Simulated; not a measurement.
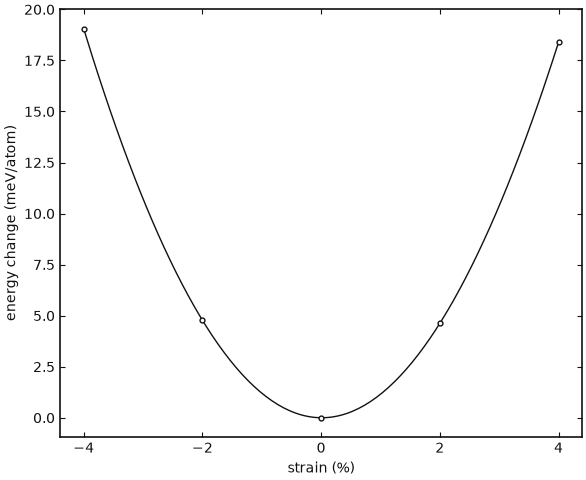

The picture above shows the energy change against strain.

Computed with an electronic-structure code: energy, stress and cell of a relaxed crystal along a series of strains, atoms and what the cell freedom names relaxed within the symmetry; stress is positive in compression; plane waves with PAW datasets, Γ-centred k mesh; energies extrapolated to zero smearing. Level: PBEsol, no spin polarisation.

### For which of these solids was it computed?
A. Al₂InN₃, Cmc2_1 (No. 36), 11.9 Å³/atom, strain kind clamped c
B. Ti, P6_3/mmc (No. 194), 16.7 Å³/atom, strain kind clamped c
C. Rh, P6_3/mmc (No. 194), 13.6 Å³/atom, strain kind isotropic

A, Al₂InN₃: energy change from 0.00 meV/atom to 19.06 meV/atom. The others give: Rh, energy change from 0 meV/atom to 516 meV/atom; Ti, energy change from 0.00 meV/atom to 9.66 meV/atom.

For Rh, limits of the calculation: far from the equilibrium volume; given cell holds a small stress on this mesh.

Run times: 19 timed runs behind this (inputs of 2 to 12 atoms) took 3.3 to 80 s of wall time each (median 6.7 s), on 1 to 2 threads of various AMD EPYC, Arm Neoverse and Intel Xeon processors. The hosts were shared, and the program was a development build.
